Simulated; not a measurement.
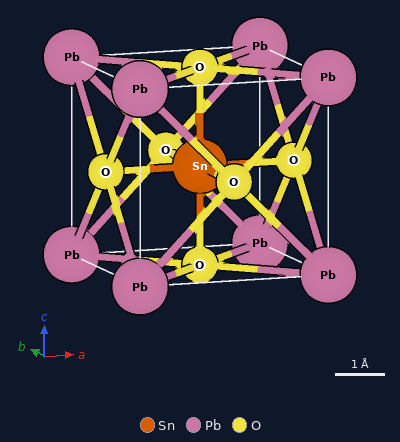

The structure as given in the input (ball-and-stick view of the cell of the calculation, seen slightly off an axis).

# Geometry relaxation, with input and output: SnPbO3 (part 1 of 2)

SnPbO3 (Pm-3m, 5 atoms in the cell), computed with DFT PBE, scalar-relativistic, plane waves, PAW, no spin polarisation.

The structure derives from a Materials Project entry.

The program's output
```
Engine: dft, x86_64-unknown-linux-gnu
Pseudopotentials: kind: paw
Pseudopotential: Sn, paw, valence charge 14, recommended cutoff 420 eV (normal), Sn.paw
Pseudopotential: Pb, paw, valence charge 14, recommended cutoff 420 eV (normal), Pb.paw
Pseudopotential: O, paw, valence charge 6, recommended cutoff 420 eV (normal), O.paw
Functional definition: PBE
  parameter kappa = 0.804
  parameter beta = 0.06672455060314922
  exchange = pbe_x(kappa = kappa, mu = beta*pi^2/3)
  correlation = pbe_c(beta = beta)
Crystal: 5 atoms, lattice volume = 70.326 Å³
Basis set: ecut = 420 eV, 1357 PW (Γ), exchange–correlation on 60×60×60 points (8 copies of the dense FFT grid, shifted against one another)
Bands: 28, of which v1, the nominal top of the filled ones, is band 23 counted from 1 (22 counted from 0)
Symmetry: 48 space group operations
Space group: Pm-3m (ITA 221), of the structure as read, at distance tolerance 4.1e-5 Å
k-points: 35 of 512
Non-local potential: Sn, projectors of the file, l = 0: 2, l = 1: 2, l = 2: 2, l = 3: 2
Non-local potential: Pb, projectors of the file, l = 0: 2, l = 1: 2, l = 2: 2, l = 3: 2
Non-local potential: O, projectors of the file, l = 0: 2, l = 1: 2, l = 2: 1
PAW form: soft (Blöchl's): semilocal exchange-correlation on the pseudo side does not see the compensation charge
PAW one-centre angular grid: Sn, 590 points (default); XC on 64 Gauss nodes
PAW one-centre angular grid: Pb, 590 points (default); XC on 64 Gauss nodes
PAW one-centre angular grid: O, 110 points (default); XC on 64 Gauss nodes
Initial density: superposition of atomic densities (neutral atoms: chi_scale 0, normalization atom), corrected by the library's trained network
Initial wavefunctions: pseudopotential atomic-orbital guess
Functional: x = pbe(κ = 0.804, μ = 0.2195149727645171), c = pbe(β = 0.06672455060314922)
SCF iter   1: F=—  HF=-19632.106031 eV  |F-HF|=—  |Δ(HF+E_count)|=         —  Δρ=1.30e-3  dr2=5.22e-4  ethr=1.77e-3  ⟨swp⟩=7.6  Hψ=4788  notcnv=0
preconditioner: auto → Resta (q_TF=auto, 2.542 Å⁻¹)  ε∞=4.1  [insulator: Δε(μ)=1.017 eV  Ē_g=17.096 eV  σ=0.020 eV  W_gap=1.00  n_scr=18 (ndim 8)  ℏωp=30.0 eV  f_vac=0.000  D(μ)=0.00/eV (n_scr^D=0)  ε∞_Penn≈4.1]
SCF iter   2: F=—  HF=-19632.106251 eV  |F-HF|=—  |Δ(HF+E_count)|=   2.20e-4  Δρ=6.92e-4  dr2=1.43e-4  ethr=1.14e-6  ⟨swp⟩=2.8  Hψ=2211  notcnv=0  defer=18
SCF iter   3: F=—  HF=-19632.106424 eV  |F-HF|=—  |Δ(HF+E_count)|=   1.73e-4  Δρ=1.22e-4  dr2=5.91e-6  ethr=3.11e-7  ⟨swp⟩=2.2  Hψ=1518  notcnv=0  defer=18
SCF iter   4: F=—  HF=-19632.106390 eV  |F-HF|=—  |Δ(HF+E_count)|=   3.42e-5  Δρ=3.76e-5  dr2=8.17e-7  ethr=1.29e-8  ⟨swp⟩=2.0  Hψ=1643  notcnv=0  defer=18
SCF iter   5: F=—  HF=-19632.106391 eV  |F-HF|=—  |Δ(HF+E_count)|=   7.77e-7  Δρ=1.27e-5  dr2=1.15e-7  ethr=1.78e-9  ⟨swp⟩=2.1  Hψ=1221  notcnv=0  defer=18
SCF iter   6: F=-19632.106391 eV  HF=-19632.106391 eV  |F-HF|=1.51e-9  |Δ(HF+E_count)|=   1.46e-7  Δρ=2.21e-6  dr2=2.90e-9  ethr=2.17e-10  ⟨swp⟩=13.0  Hψ=7002  notcnv=0
SCF 1 converged in 6 iterations: F = -19632.106391 eV  dr2 = 2.90e-9
  greatest PAW one-centre occupation: 0.996 electrons in one spin orbital (limit 2), on the Sn atom at site 0 (counted from 0), in its partial waves of l = 2
relax step   1: F+E_penalty+E_count = -19632.10639077 eV  Δ(F+E_penalty+E_count) = +0.000e0 eV  max|allowed force component| = 3.800e-29 eV/Å  Δτ_max = 0.0000 Å  P = -0.466 GPa  Ω = 70.326 Å³  (6 SCF iters, dr2 threshold 1.00e-7 eV, accepted)
Crystal: 5 atoms, lattice volume = 70.058 Å³
Initial density: handed on by an earlier stage of this run
Initial wavefunctions: those handed on with the density
iter 1 solved again at ethr=3.84e-7 eV; its pass at ethr=3.10e-3 eV (dr2=1.77e-4 eV) is discarded
SCF iter   1: F=—  HF=-19632.107794 eV  |F-HF|=—  |Δ(HF+E_count)|=         —  Δρ=5.52e-4  dr2=1.77e-4  ethr=3.84e-7  ⟨swp⟩=2.8  Hψ=5443  notcnv=0
preconditioner: auto → Resta (q_TF=auto, 2.544 Å⁻¹)  ε∞=4.1  [insulator: Δε(μ)=1.053 eV  Ē_g=17.124 eV  σ=0.020 eV  W_gap=1.00  n_scr=18 (ndim 8)  ℏωp=30.1 eV  f_vac=0.000  D(μ)=0.00/eV (n_scr^D=0)  ε∞_Penn≈4.1]
SCF iter   2: F=—  HF=-19632.107731 eV  |F-HF|=—  |Δ(HF+E_count)|=   6.35e-5  Δρ=2.18e-4  dr2=3.05e-5  ethr=3.84e-7  ⟨swp⟩=2.5  Hψ=1597  notcnv=0
SCF iter   3: F=—  HF=-19632.107725 eV  |F-HF|=—  |Δ(HF+E_count)|=   5.54e-6  Δρ=4.83e-5  dr2=1.47e-6  ethr=6.63e-8  ⟨swp⟩=2.2  Hψ=1375  notcnv=0
iter 4 did not close the SCF: its close was put off for the readings that it lacked (scf_convergence_deferred on its scf_iter line)
SCF iter   4: F=-19632.107725 eV  HF=-19632.107725 eV  |F-HF|=1.27e-8  |Δ(HF+E_count)|=   3.52e-8  Δρ=7.33e-6  dr2=5.38e-8  ethr=3.20e-9  ⟨swp⟩=2.8  Hψ=1885  notcnv=0
iter 5 did not close the SCF: its close was put off for the readings that it lacked (scf_convergence_deferred on its scf_iter line)
SCF iter   5: F=-19632.107725 eV  HF=-19632.107725 eV  |F-HF|=1.75e-9  |Δ(HF+E_count)|=   8.12e-9  Δρ=1.99e-6  dr2=3.52e-9  ethr=1.17e-10  ⟨swp⟩=2.4  Hψ=1550  notcnv=0
SCF iter   6: F=-19632.107725 eV  HF=-19632.107725 eV  |F-HF|=4.37e-11  |Δ(HF+E_count)|=  3.20e-10  Δρ=5.43e-7  dr2=2.03e-10  ethr=7.66e-12  ⟨swp⟩=6.1  Hψ=5833  notcnv=0
SCF 2 converged in 6 iterations: F = -19632.107725 eV  dr2 = 2.03e-10
relax step   2: F+E_penalty+E_count = -19632.10772500 eV  Δ(F+E_penalty+E_count) = -1.334e-3 eV  max|allowed force component| = 5.496e-30 eV/Å  Δτ_max = 0.0000 Å  P = +0.110 GPa  Ω = 70.058 Å³  energy of the carried Pulay correction = +1.035e-3 eV  (6 SCF iters, dr2 threshold 5.00e-7 eV, accepted)
Crystal: 5 atoms, lattice volume = 70.109 Å³
iter 1 solved again at ethr=1.47e-8 eV; its pass at ethr=3.10e-3 eV (dr2=6.77e-6 eV) is discarded
SCF iter   1: F=—  HF=-19632.107573 eV  |F-HF|=—  |Δ(HF+E_count)|=         —  Δρ=1.10e-4  dr2=6.83e-6  ethr=1.47e-8  ⟨swp⟩=2.8  Hψ=5372  notcnv=0
preconditioner: auto → Resta (q_TF=auto, 2.543 Å⁻¹)  ε∞=4.1  [insulator: Δε(μ)=1.042 eV  Ē_g=17.116 eV  σ=0.020 eV  W_gap=1.00  n_scr=18 (ndim 8)  ℏωp=30.1 eV  f_vac=0.000  D(μ)=0.00/eV (n_scr^D=0)  ε∞_Penn≈4.1]
SCF iter   2: F=—  HF=-19632.107545 eV  |F-HF|=—  |Δ(HF+E_count)|=   2.81e-5  Δρ=4.03e-5  dr2=1.06e-6  ethr=1.47e-8  ⟨swp⟩=2.1  Hψ=1775  notcnv=0
SCF iter   3: F=—  HF=-19632.107545 eV  |F-HF|=—  |Δ(HF+E_count)|=   1.91e-7  Δρ=9.87e-6  dr2=6.62e-8  ethr=2.30e-9  ⟨swp⟩=2.7  Hψ=1659  notcnv=0
iter 4 did not close the SCF: its close was put off for the readings that it lacked (scf_convergence_deferred on its scf_iter line)
SCF iter   4: F=-19632.107545 eV  HF=-19632.107545 eV  |F-HF|=8.00e-10  |Δ(HF+E_count)|=   1.18e-9  Δρ=1.46e-6  dr2=2.41e-9  ethr=1.44e-10  ⟨swp⟩=2.7  Hψ=1567  notcnv=0
iter 5 did not close the SCF: its close was put off for the readings that it lacked (scf_convergence_deferred on its scf_iter line)
SCF iter   5: F=-19632.107545 eV  HF=-19632.107545 eV  |F-HF|=1.46e-11  |Δ(HF+E_count)|=  8.37e-11  Δρ=6.04e-7  dr2=3.09e-10  ethr=5.24e-12  ⟨swp⟩=2.0  Hψ=1697  notcnv=0
SCF iter   6: F=-19632.107545 eV  HF=-19632.107545 eV  |F-HF|=1.09e-11  |Δ(HF+E_count)|=  5.09e-11  Δρ=1.24e-7  dr2=8.35e-12  ethr=1.00e-12  ⟨swp⟩=5.1  Hψ=5125  notcnv=0
SCF 3 converged in 6 iterations: F = -19632.107545 eV  dr2 = 8.35e-12
relax step   3: F+E_penalty+E_count = -19632.10754501 eV  Δ(F+E_penalty+E_count) = +1.800e-4 eV  max|allowed force component| = 1.075e-28 eV/Å  Δτ_max = 0.0000 Å  P = -0.001 GPa  Ω = 70.109 Å³  energy of the carried Pulay correction = +8.372e-4 eV  (6 SCF iters, accepted)
Initial wavefunctions: pseudopotential atomic-orbital guess (no wavefunctions were taken with the density)
iter 1 solved again at ethr=2.59e-8 eV; its pass at ethr=3.10e-3 eV (dr2=1.19e-5 eV) is discarded
SCF iter   1: F=—  HF=-19632.106665 eV  |F-HF|=—  |Δ(HF+E_count)|=         —  Δρ=2.98e-5  dr2=1.18e-7  ethr=2.59e-8  ⟨swp⟩=3.9  Hψ=7828  notcnv=0
SCF iter   2: F=—  HF=-19632.106640 eV  |F-HF|=—  |Δ(HF+E_count)|=   2.49e-5  Δρ=1.31e-5  dr2=2.19e-8  ethr=2.57e-10  ⟨swp⟩=3.1  Hψ=1954  notcnv=0
SCF iter   3: F=—  HF=-19632.106640 eV  |F-HF|=—  |Δ(HF+E_count)|=   2.96e-8  Δρ=6.23e-6  dr2=5.84e-9  ethr=4.76e-11  ⟨swp⟩=2.1  Hψ=1545  notcnv=0
SCF iter   4: F=—  HF=-19632.106640 eV  |F-HF|=—  |Δ(HF+E_count)|=   8.40e-9  Δρ=3.27e-7  dr2=5.26e-11  ethr=1.27e-11  ⟨swp⟩=2.0  Hψ=1356  notcnv=0
iter 5 did not close the SCF: its close was put off for the readings that it lacked (scf_convergence_deferred on its scf_iter line)
SCF iter   5: F=-19632.106640 eV  HF=-19632.106640 eV  |F-HF|=3.64e-12  |Δ(HF+E_count)|=  1.46e-11  Δρ=1.25e-7  dr2=8.65e-12  ethr=1.00e-12  ⟨swp⟩=1.0  Hψ=980  notcnv=0
iter 6 did not close the SCF: its close was put off for the readings that it lacked (scf_convergence_deferred on its scf_iter line)
SCF iter   6: F=-19632.106640 eV  HF=-19632.106640 eV  |F-HF|=7.28e-12  |Δ(HF+E_count)|=  7.28e-12  Δρ=1.33e-8  dr2=2.23e-13  ethr=1.00e-12  ⟨swp⟩=1.0  Hψ=980  notcnv=0
iter 7 did not close the SCF: its close was put off for the readings that it lacked (scf_convergence_deferred on its scf_iter line)
SCF iter   7: F=-19632.106640 eV  HF=-19632.106640 eV  |F-HF|=3.64e-12  |Δ(HF+E_count)|=  1.09e-11  Δρ=5.33e-9  dr2=2.08e-14  ethr=1.00e-12  ⟨swp⟩=1.0  Hψ=980  notcnv=0
iter 8 did not close the SCF: its close was put off for the readings that it lacked (scf_convergence_deferred on its scf_iter line)
SCF iter   8: F=-19632.106640 eV  HF=-19632.106640 eV  |F-HF|=7.28e-12  |Δ(HF+E_count)|=    0.00e0  Δρ=3.26e-9  dr2=5.35e-15  ethr=1.00e-12  ⟨swp⟩=1.0  Hψ=980  notcnv=0
SCF iter   9: F=-19632.106640 eV  HF=-19632.106640 eV  |F-HF|=3.64e-12  |Δ(HF+E_count)|=  3.64e-12  Δρ=1.24e-9  dr2=9.77e-16  ethr=1.00e-12  ⟨swp⟩=3.0  Hψ=3181  notcnv=0
SCF 4 converged in 9 iterations: F = -19632.106640 eV  dr2 = 9.77e-16
relax step   4: F+E_penalty+E_count = -19632.10664040 eV  Δ(F+E_penalty+E_count) = +9.046e-4 eV  max|allowed force component| = 6.037e-29 eV/Å  Δτ_max = 0.0000 Å  P = -0.020 GPa  Ω = 70.109 Å³  stress off target by 1.95e-2 GPa  SCF on the basis re-selected at this cell (its energy is not comparable with the rows above)  (9 SCF iters)
```

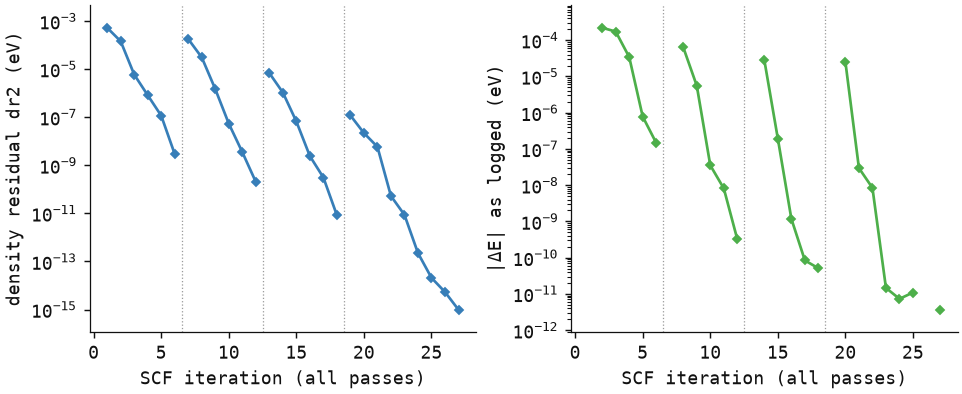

Convergence of the self-consistent field: density residual dr2 and size of the energy change against the SCF iteration. The dotted lines part the SCF passes of the relaxation: geometry steps, rejected trials and re-solves on a re-selected basis. The passes take 6, 6, 6 and 9 iterations.

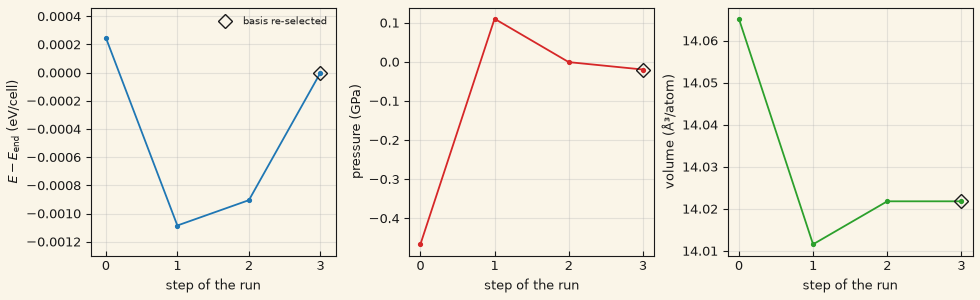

Progress of the relaxation, step by step (the first geometry is step 0 here and step 1 in the log). After 2 geometry steps the energy has fallen by 1.2 meV per cell of the calculation. All forces vanish by symmetry, so only the cell relaxes. The pressure goes from −0.47 to −0.02 GPa. The atoms keep their places relative to the cell (all moves are under 0.005 Å). A last SCF at the same geometry on a re-selected plane-wave basis shifts the energy by +0.9 meV per cell of the calculation.

Cost: the PBE cell relaxation behind this (5 atoms in its input) needed 6 s on 4 threads of Intel Xeon Platinum 8259CL (Skylake/Cascade Lake), with a peak memory of 0.51 GiB. Launch command: `dft run input.yaml --threads 4 --pin off --max-ram 9216MiB --backend cpu --events-out ev --progress --plain --runs-dir out`. The host was shared, so the time is rough. The program was a development build.
